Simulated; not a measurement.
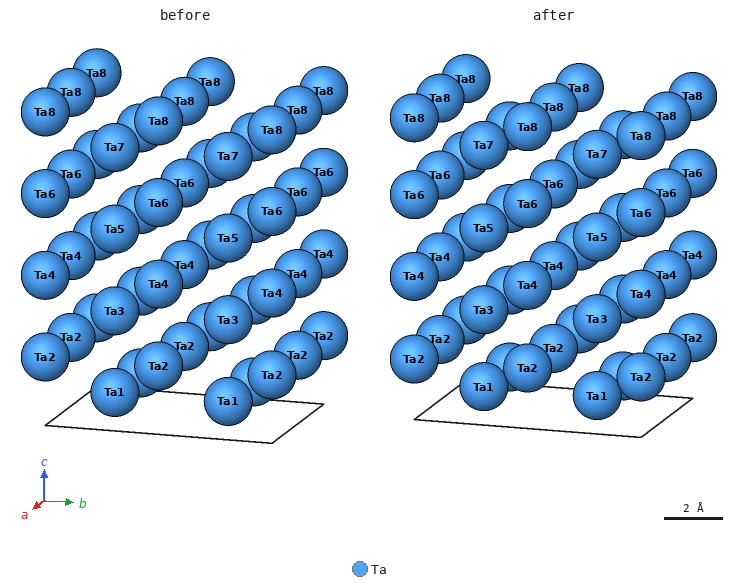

Left: a (1 1 0) slab of Ta as cut from the relaxed bulk. Right: the same structure after one change, at the same scale. Style: spheres-only. Shown: the 2 × 2 repeat of the cell, outlined in the plane, without the vacuum, slightly off an axis.

Computed with an electronic-structure code, DFT PBEsol, scalar-relativistic, plane waves, PAW. Set-up: plane-wave cutoff 420 eV; occupations gaussian; smearing width 0.1 eV; no spin polarisation. The k-mesh is chosen for each cell (12×8×23, 12×8×1).

The atoms of the slab are relaxed at the bulk's in-plane cell.

### What does the change do?

The surface energy (mean of the two faces) falls from 2.93 to 2.66 J/m². The top spacing, between the Ta and Ta planes, goes from 1.48 to 1.19 Å (−19.4 %), the bottom one (Ta to Ta) from 1.48 to 1.19 Å (−19.4 %). The lattice vectors keep their values. The largest moves relative to the structure's centre, 0.21 Å, are those of Ta1 and Ta8. Ta1 goes along the normal (+c). Near-neighbour distances before and after: Ta–Ta 2.953 → 2.780 to 3.011 Å.

Wall times, where recorded: PBEsol single point (2 runs), 10 to 74 s each; PBEsol relaxation (8 atoms), 4.6 min. They ran on one thread of Arm Neoverse V2. Each time covers all that its run computed. The hosts were shared with other jobs. The program was a development build.
